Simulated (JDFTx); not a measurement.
# A series of single points on Th

System: Th (Im-3m, 1 atom in the cell).
Method: Kohn-Sham DFT of a periodic cell, PBE, unnamed-code-NC-SR-PBE, no spin polarisation (JDFTx 1.7.0 (patched build)).

The 6 runs differ only in the geometry, by an even scaling of the cell at fixed fractional positions. The structure derives from an entry of the Crystallography Open Database.

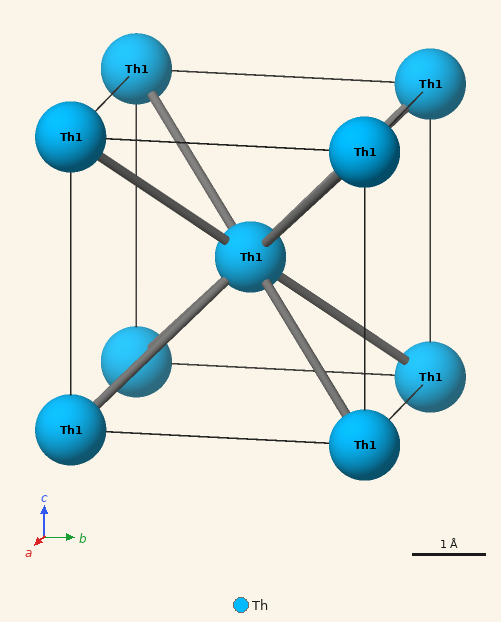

Figure 1. The structure of run 4 (ball-and-stick view of the cell 2 times as large as that of the calculation, set on its symmetry axes, seen slightly off an axis; atoms are numbered from 1 in the order of the input).

**Input of run 4**
```
lattice \
   -3.9091057315     3.9091057315     3.9091057315 \
    3.9091057315    -3.9091057315     3.9091057315 \
    3.9091057315     3.9091057315    -3.9091057315
coords-type Lattice
ion Th     0.0000000000     0.0000000000     0.0000000000 1

ion-species pseudo/Th.upf
elec-cutoff 35
elec-ex-corr gga-PBE
kpoint-folding 9 9 9
elec-smearing Fermi 0.0018374661
elec-n-bands 17
electronic-SCF nIterations 100 energyDiffThreshold 1e-09
electronic-minimize nIterations 30 energyDiffThreshold 1e-7
forces-output-coords Cartesian

dump-name run.$VAR
dump End Ecomponents EigStats BandEigs Kpoints Forces Stress ElecDensity Dtot KEdensity
```

Command:
```bash
jdftx -c 1 -i Th.in -o Th.out
```

Run 2 differs from it as follows:
```diff
-   -3.9091057315     3.9091057315     3.9091057315 \
-    3.9091057315    -3.9091057315     3.9091057315 \
-    3.9091057315     3.9091057315    -3.9091057315
+   -3.8573233995     3.8573233995     3.8573233995 \
+    3.8573233995    -3.8573233995     3.8573233995 \
+    3.8573233995     3.8573233995    -3.8573233995
```

**Results, with one run withheld**

| run | volume per atom (Å³) | free energy per atom, from the lowest run given (meV) | pressure (GPa) |
| --- | --- | --- | --- |
| 1 | 33.325 | 0.00 | −1.56 |
| 2 | 34.019 | ? | ? |
| 3 | 34.713 | 21.82 | −3.42 |
| 4 | 35.408 | 38.33 | −4.24 |
| 5 | 36.102 | 58.24 | −4.97 |
| 6 | 36.796 | 81.28 | −5.66 |

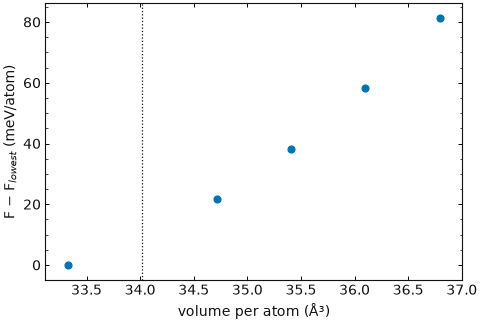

Figure 2. Free energy per atom of the runs given; the dotted line marks run 2.

Estimate the energy of run 2 from the others.

A cubic polynomial in V^(−2/3) (the Birch–Murnaghan form), fitted to the 5 runs given, misses them by at most 0.01 meV per atom. With x = V^(−2/3) − 0.09304 Å⁻², it reads F = 33.942 − 14238 x + 1.3468e+06 x² − 1.1094e+07 x³ (meV per atom). At run 2 it gives 8.96 meV per atom, and the run itself gives 8.92. The slope of the fit gives a pressure −dF/dV of −2.53 GPa there, and the run prints −2.54 GPa. The fit has no minimum inside this range.

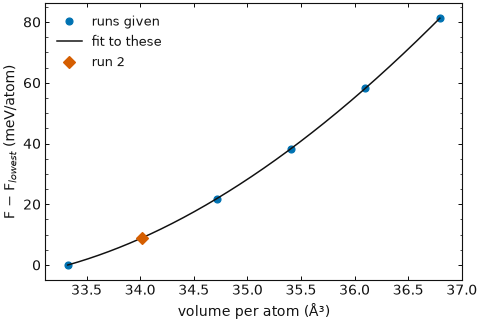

Figure 3. The fit and the withheld run.

**Some lines of the output (run 2)**
```
[...]
unit cell volume = 229.572
     Etot =     -170.8622581567519205
        F =     -170.8630109727099011
	HOMO-LUMO gap: +0.000502
	Optical gap  : +0.003690 at state 2 ( [ +0.000000 +0.000000 +0.222222 ] spin 0 )
```

Notes: Spin–orbit coupling is left out, which matters for Th.

Time and hardware: 6 timed runs behind this (PBE equation of state) took 2.1 to 3 min of wall time each (median 2.6 min), on one thread of Arm Neoverse V1. The hosts were shared, so the times are rough.
